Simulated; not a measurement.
Consider LaGePt.

```xyz
12
Lattice="4.0737 0.0000 0.0000 0.0000 4.0737 0.0000 0.0000 0.0000 14.8651" Properties=species:S:1:pos:R:3 pbc="T T T"
La    2.0369    0.0000    3.7380
La    0.0000    2.0369   11.1705
La    2.0369    2.0369    0.0217
La    0.0000    0.0000    7.4542
Ge    0.0000    2.0369    2.5220
Ge    2.0369    0.0000    9.9545
Ge    2.0369    2.0369    6.2383
Ge    0.0000    0.0000   13.6708
Pt    0.0000    2.0369    4.9483
Pt    2.0369    0.0000   12.3808
Pt    0.0000    0.0000    1.2320
Pt    2.0369    2.0369    8.6645
```

Space group I4₁md; a structure from a database of computed crystals, not necessarily the ambient phase; changed on purpose from its base cell (volume × 0.88, shape and atoms relaxed); computed pressure about 17 GPa in this cell.

Method: DFT PBE, scalar-relativistic, plane waves, PAW.

What can the converged valence pseudo-density and electron localisation function tell about the bonding?

Ge–Pt (2.41 Å): the density is about 0.61 e/Å³ at the midpoint; the ELF is about 0.40 at the midpoint.
La–Ge (3.22 Å): ρ is about 0.16 e/Å³ halfway; the ELF is about 0.15 at the midpoint; no shared electron pair shows on this line.
La–Pt (3.23 Å): the density is about 0.19 e/Å³ at the midpoint; the ELF is about 0.20 at the midpoint: no shared electron pair shows on this line.

Metal or insulator at this level of theory?

It has no gap at the Fermi level in this calculation.

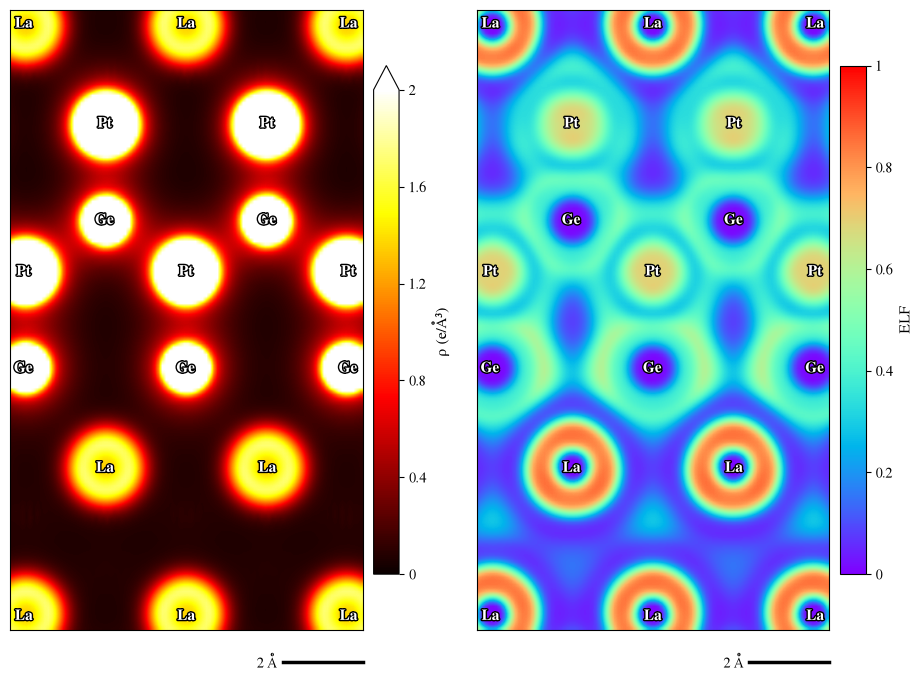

Computed valence pseudo-density and electron localisation function on the (010) plane of the conventional cell, in this order. 

In a PAW calculation such maps are meaningful between the atoms, not at the nuclei.

Run time: the PBE fixed-volume relaxation behind this (6 atoms in its input) took 8 min of wall time on 2 threads of Intel Xeon at 2.7 GHz, with a peak memory of 1 GiB. Launch command: `dft run input.yaml --threads 2 --pin off --max-ram 5120MiB --backend cpu --events-out ev --progress --plain --runs-dir out`. The host was shared, and the program was a development build.
